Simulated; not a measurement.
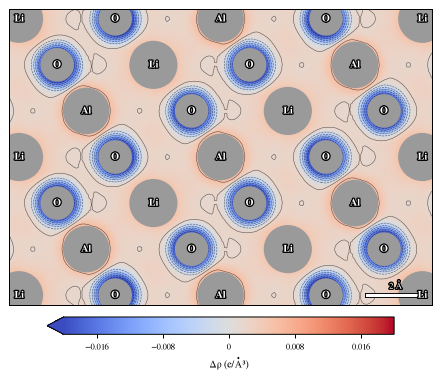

LiAlO2: difference of two self-consistent densities at the same geometry, ρ(LDA) − ρ(PBE), on the (110) plane of the conventional cell. Grey discs cover the cores, where the PAW densities can't be compared. Cores are masked to 0.8 Å (Li), 0.8 Å (Al) and 0.6 Å (O).

Space group R-3m; not relaxed (largest force 0.3 eV/Å). The cell comes from a database of computed structures, not from a measurement.

Both runs: unnamed code, scalar-relativistic, plane waves and PAW, same cutoff, k-points and PAW files (made with PBE).

### How does the change of level move the electrons?

Against PBE, and outside the masked cores, the largest gain lies at the edge of the masked core of Al, and the largest loss lies at the edge of the masked core of O. Bader charges are Li +0.89, Al +2.54 and O −1.71 e with PBE and Li +0.88, Al +2.52 and O −1.70 e with LDA. At this volume the pressure is 7 GPa with PBE and −4 GPa with LDA. The gap on the mesh is 6.60 eV with PBE and 6.55 eV with LDA.

Run times: 48 s (LDA) and 55 s (base cell), on 1 thread of AMD EPYC 7R43 64-Core Processor (Zen 3) (shared host).
